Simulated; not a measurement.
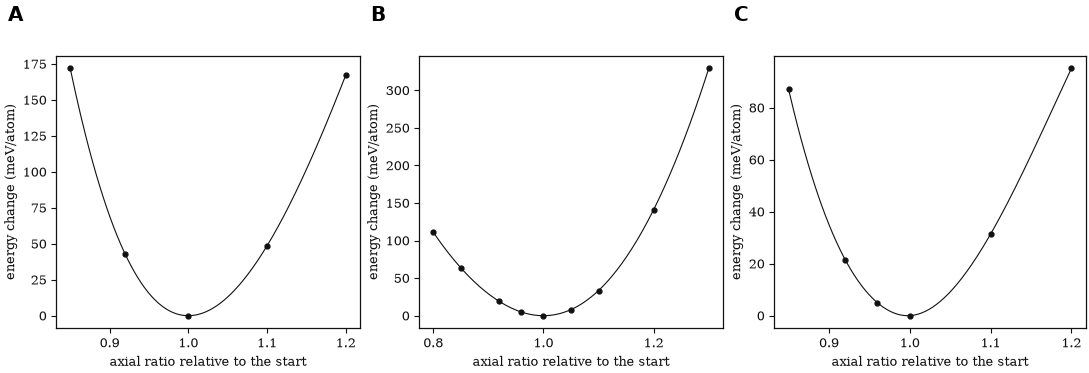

Each panel shows the energy change against relative axial ratio for one of these solids: Al₂Cu, P4/mmm (No. 123), 15.9 Å³/atom, path tetragonal; AlGaN₂, P-4m2 (No. 115), 10.9 Å³/atom, path tetragonal; ZnO, P6_3mc (No. 186), 11.8 Å³/atom, path axial.

Computed with an electronic-structure code: deformation of a crystal at fixed volume, lengths along the axis scaled against those across it, fractional coordinates fixed, by plane-wave density functional theory with PAW datasets, free energies less that of the undisturbed cell, pressure positive in compression; scalar-relativistic. Level: r2SCAN, no spin polarisation.

Q: Which panel belongs to which solid?

A: A is ZnO (energy change from 0 meV/atom to 172 meV/atom); B is AlGaN₂ (energy change from 0 meV/atom to 329 meV/atom); C is Al₂Cu (energy change from 0.00 meV/atom to 95.14 meV/atom).

For Al₂Cu, limits of the calculation: the atomic fractions, and in a volume scan the shape, are frozen while scaling, which makes layered, chain and framework solids too stiff.

For AlGaN₂, limits of the calculation: reference crystal is not relaxed; the atomic fractions, and in a volume scan the shape, are frozen while scaling, which makes layered, chain and framework solids too stiff.

For ZnO, limits of the calculation: the atomic fractions, and in a volume scan the shape, are frozen while scaling, which makes layered, chain and framework solids too stiff.

Timing: 20 of the runs behind this (r2SCAN single point; inputs of 3 to 4 atoms) needed 4.5 to 93 s of wall time each (median 30 s), on one thread of Intel Xeon 6975P-C (Granite Rapids) or Intel Xeon at 2.5 GHz (Skylake/Cascade Lake). Launch command: `dft run input.yaml --threads 1 --pin off --max-ram 2560MiB --backend cpu --events-out ev --progress --plain --runs-dir out`. The hosts were shared with other jobs. The program was a development build.
